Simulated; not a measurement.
System: KMgH$_{3}$.

Input file:

```
crystal:
  lattice:
    - [3.9919940768, 0.0, 0.0]
    - [0.0, 3.9919940768, 0.0]
    - [0.0, 0.0, 3.9919940768]
  atoms:
    - { symbol: K, position: [0.0, 0.0, 0.0] }
    - { symbol: Mg, position: [0.5, 0.5, 0.5] }
    - { symbol: H, position: [0.0, 0.5, 0.5] }
    - { symbol: H, position: [0.5, 0.0, 0.5] }
    - { symbol: H, position: [0.5, 0.5, 0.0] }
  host: atoms
kpoints:
  mp_grid: { grid: [4, 4, 4] }
  band_path:
    path:
      - [0.0, 0.0, 0.0]
      - [0.0, 0.5, 0.0]
      - [0.5, 0.5, 0.0]
      - [0.5, 0.5, 0.5]
      - [0.0, 0.0, 0.5]
    npoints: 1
hamiltonian:
  xc:
    exchange: pbe
    correlation: pbe
    exx: { coeff: inverse_dielectric }
scf:
  occupations: { method: fixed }
  n_extra_bands: 5
output:
  forces: true
  stress: true
  eigenvalues: true
  write_density: true
  write_potential: true
  elf: true
  volumetric_format: npy
```

Below, planes, directions and counts refer to the conventional cell (a = 3.99 Å, b = 3.99 Å, c = 3.99 Å, α = 90.00°, β = 90.00°, γ = 90.00°).

Space group Pm-3m; started from the measured structure prototype, which need not be the ambient phase.

The calculation used DFT, dielectric-dependent PBE0 (fraction 1/eps_inf of PBE), plane waves, PAW.

**What can the converged valence pseudo-density and electron localisation function tell about the bonding?**

Mg–H (2.00 Å): ρ is about 0.19 e/Å³ halfway; the ELF climbs to about 1 towards the hydrogen (a hydride-like H with a filled shell, bound largely ionically).
K–H (2.82 Å): ρ is about 0.07 e/Å³ halfway; the ELF climbs to about 1 towards the hydrogen; a hydride-like H with a filled shell, bound largely ionically.

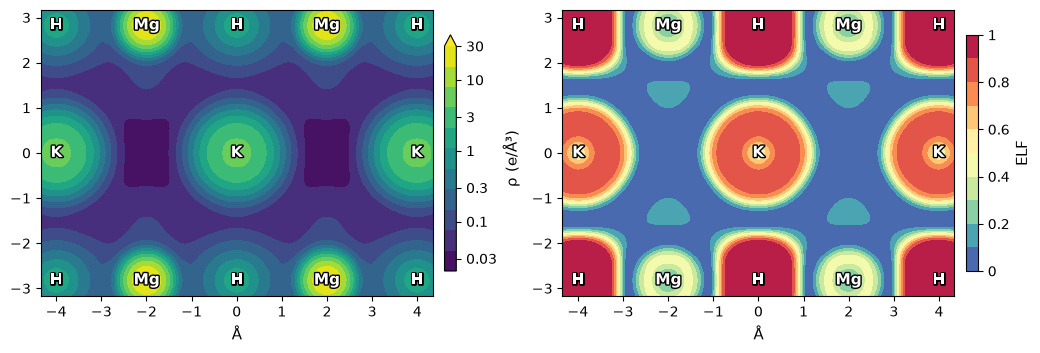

Computed valence pseudo-density and electron localisation function on the (11̄0) plane of the conventional cell, in this order. 

Core electrons are frozen (PAW), and the valence fields are smoothed inside the atomic spheres.

Run time: the run behind this (5 atoms in its input) needed 9.8 s of wall time on one NVIDIA H100 GPU, with 2 threads of AMD EPYC 7R13 (Zen 3). The machine was shared, so the time is rough. The program was a development build.
